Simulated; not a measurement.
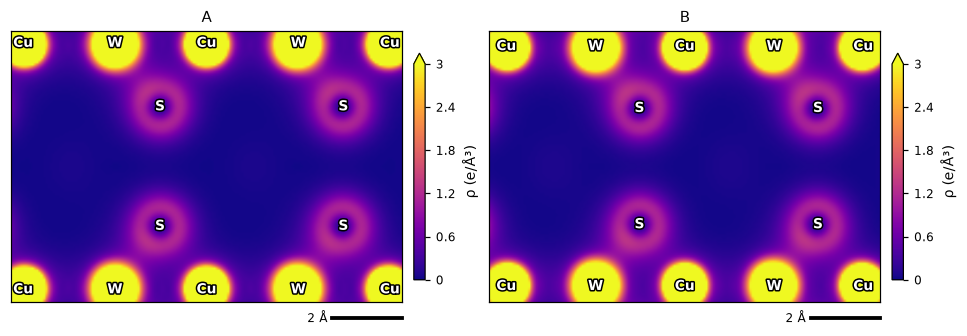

Cu2WS4. The valence pseudo-density of two cells that differ in size, on the (011) plane of each (indices in the axes of the calculation cell), at one length scale and on one colour scale: A has 18.8 Å³ an atom and B 17.3.

Method: DFT LDA+D3(BJ), scalar-relativistic, plane waves, PAW.

What changes from the larger cell to the smaller?

Answer. From the larger cell to the smaller, the shortest Cu–W contact goes from 2.64 to 2.56 Å; Cu–S goes from 2.26 to 2.20 Å, and the density at its midpoint from 0.57 to 0.63 e/Å³; W–S goes from 2.24 to 2.18 Å, and the density at its midpoint from 0.86 to 0.96 e/Å³; the pressure goes from −3.2 to 8 GPa.

Run times: of two timed runs behind this (LDA+D3(BJ) single point; inputs of 7 atoms), the shorter took 22 s of wall time and the longer 23 s, on 4 threads of Arm Neoverse N1. The hosts were shared, and the program was a development build.
